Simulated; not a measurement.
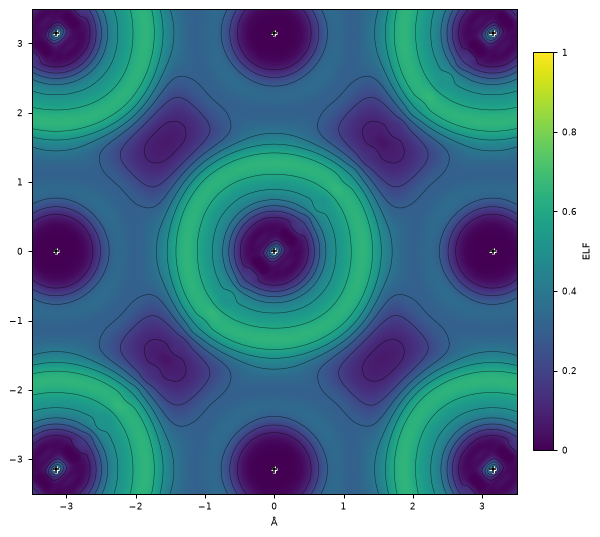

The ELF on a plane through atoms (crosses mark nuclei in the plane).

Method: Kohn-Sham DFT of a periodic cell, HSE06, built-in PAW.

Candidates:
A. SnTe, a = 6.30 Å, b = 6.30 Å, c = 6.30 Å, α = 90.00°, β = 90.00°, γ = 90.00°. Space group Fm-3m.
B. Al, a = 3.24 Å, b = 3.24 Å, c = 3.24 Å, α = 90.00°, β = 90.00°, γ = 90.00°. Space group Im-3m; a cell that goes back to a database of computed crystals (as listed there, or changed since), not necessarily the ambient phase.
C. As, a = 2.70 Å, b = 2.70 Å, c = 2.70 Å, α = 90.00°, β = 90.00°, γ = 90.00°. Space group Pm-3m; a cell that goes back to a database of computed crystals (as listed there, or changed since), not necessarily the ambient phase.

Q: Which candidate gave the map?

A: Candidate A: SnTe on the (010) plane of the conventional cell, which holds Te and Sn. Sn–Te (3.15 Å): the ELF peaks at about 0.65 in the valence shell of Te, 1.3 Å from its nucleus, and drops to about 0.30 between the two atoms.

Time and hardware: 3 timed runs behind this (HSE06 single point) needed 12 to 18 s of wall time each, on one NVIDIA H100 GPU, with 2 threads of AMD EPYC 7R13 (Zen 3). The hosts were shared, and the program was a development build.
